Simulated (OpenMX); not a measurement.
**AlP: 7 runs along one coordinate**

System: AlP (F-43m, 2 atoms in the cell).
Method: Kohn-Sham DFT of a periodic cell, PBE, OpenMX 2013 PBE set, no spin polarisation (OpenMX 3.8.5).

The 7 runs differ only in the geometry, by an even scaling of the cell at fixed fractional positions. The structure derives from an entry of the Crystallography Open Database.

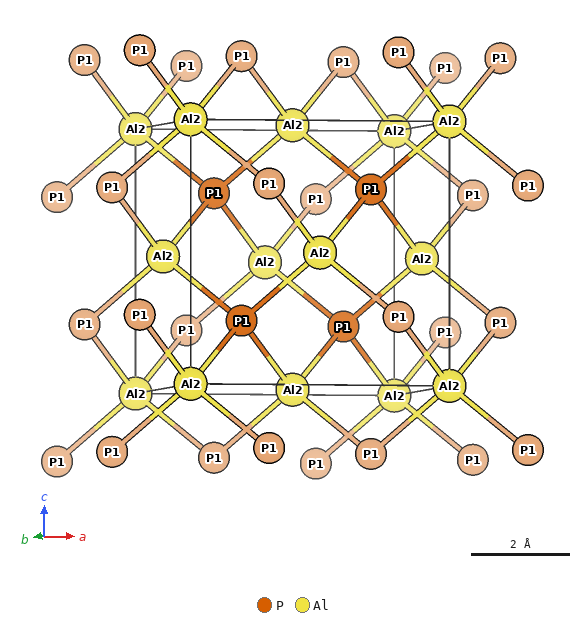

Figure 1. The structure of run 4 (ball-and-stick view of the cell 4 times as large as that of the calculation, set on its symmetry axes, seen at an oblique angle; neighbours outside the cell are drawn fainter; atoms are numbered from 1 in the order of the input).

## Input of run 4
```
System.CurrrentDirectory             ./
System.Name                          AlP
DATA.PATH                            ./DFT_DATA13
level.of.stdout                      1
level.of.fileout                     0
Species.Number                       2
<Definition.of.Atomic.Species
  P   P7.0-s2p2d1f1          P_PBE13
  Al  Al7.0-s2p2d1           Al_PBE13
Definition.of.Atomic.Species>

Atoms.Number                         2
Atoms.SpeciesAndCoordinates.Unit     FRAC
<Atoms.SpeciesAndCoordinates
    1  P     0.7500000000    0.7500000000    0.7500000000   2.500  2.500
    2  Al    0.0000000000    0.0000000000    0.0000000000   1.500  1.500
Atoms.SpeciesAndCoordinates>

Atoms.UnitVectors.Unit               Ang
<Atoms.UnitVectors
     0.0000000000    2.7255000000    2.7255000000
     2.7255000000    0.0000000000    2.7255000000
     2.7255000000    2.7255000000    0.0000000000
Atoms.UnitVectors>

scf.XcType                           GGA-PBE
scf.SpinPolarization                 off
scf.ElectronicTemperature            580.226
scf.energycutoff                     260.0
scf.maxIter                          100
scf.EigenvalueSolver                 band
scf.Kgrid                            9 9 9
scf.Mixing.Type                      rmm-diisk
scf.Init.Mixing.Weight               0.05
scf.Min.Mixing.Weight                0.001
scf.Max.Mixing.Weight                0.3
scf.Mixing.History                   25
scf.Mixing.StartPulay                8
scf.criterion                        1.0e-8
scf.stress.tensor                    on
MD.Type                              nomd
```

Command:
```bash
openmx AlP.dat -nt 1 > AlP.std
```

Run 6 has the same physical settings and fractional positions; its lattice vectors (Å) are:
```
   0.000000    2.761366    2.761366
   2.761366    0.000000    2.761366
   2.761366    2.761366    0.000000
```

## Results, with one run withheld

| run | volume per atom (Å³) | free energy per atom, from the lowest run given (meV) | gap on the mesh (eV) |
| --- | --- | --- | --- |
| 1 | 19.031 | 55.67 | 1.60 |
| 2 | 19.436 | 33.59 | 1.65 |
| 3 | 19.841 | 17.27 | 1.70 |
| 4 | 20.246 | 6.19 | 1.74 |
| 5 | 20.651 | 0.00 | 1.78 |
| 6 | 21.056 | ? | ? |
| 7 | 21.461 | 0.37 | 1.86 |

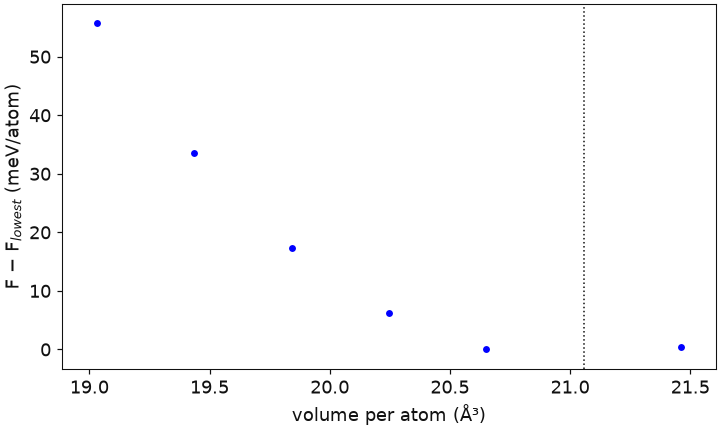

Figure 2. Free energy per atom of the runs given; the dotted line marks run 6.

Estimate the energy of run 6 from the others.

A cubic polynomial in V^(−2/3) (the Birch–Murnaghan form), fitted to the 6 runs given, misses them by at most 0.02 meV per atom. With x = V^(−2/3) − 0.13534 Å⁻², it reads F = 10.018 + 5783.9 x + 7.0039e+05 x² − 1.09e+06 x³ (meV per atom). At run 6 it gives −1.84 meV per atom, and the run itself gives −1.79. The fit has its minimum at 21.031 Å³ per atom, where V d²F/dV² gives 83.3 GPa: the bulk modulus at this level, since symmetry fixes the shape and the positions. The gap on the mesh goes, without turning, from 1.60 eV in run 1 to 1.86 eV in run 7; run 6 has 1.82 eV. These are gaps of this functional on this mesh, which can miss the band edges; they aren't the measured gap.

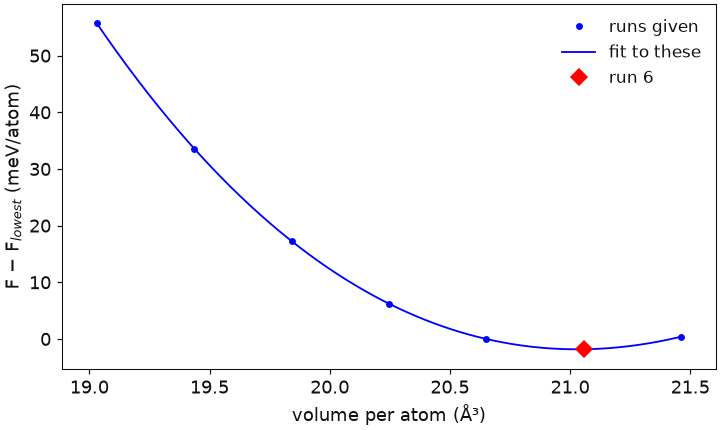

Figure 3. The fit and the withheld run.

## Some lines of the output (run 6)
```
[...]
  Cell_Volume =    284.183200730642 (Bohr^3)
        Total energy (Hartree) at MD = 1
   kloop=0
   kloop=1
   kloop=364
```

Notes: With a small basis of atomic orbitals these values can differ much from converged plane-wave results.

Cost: 7 timed runs behind this (PBE single point; inputs of 2 atoms) took 36 to 40 s of wall time each (median 37 s), on one thread of Arm Neoverse V2. The hosts were shared, so the times are rough.
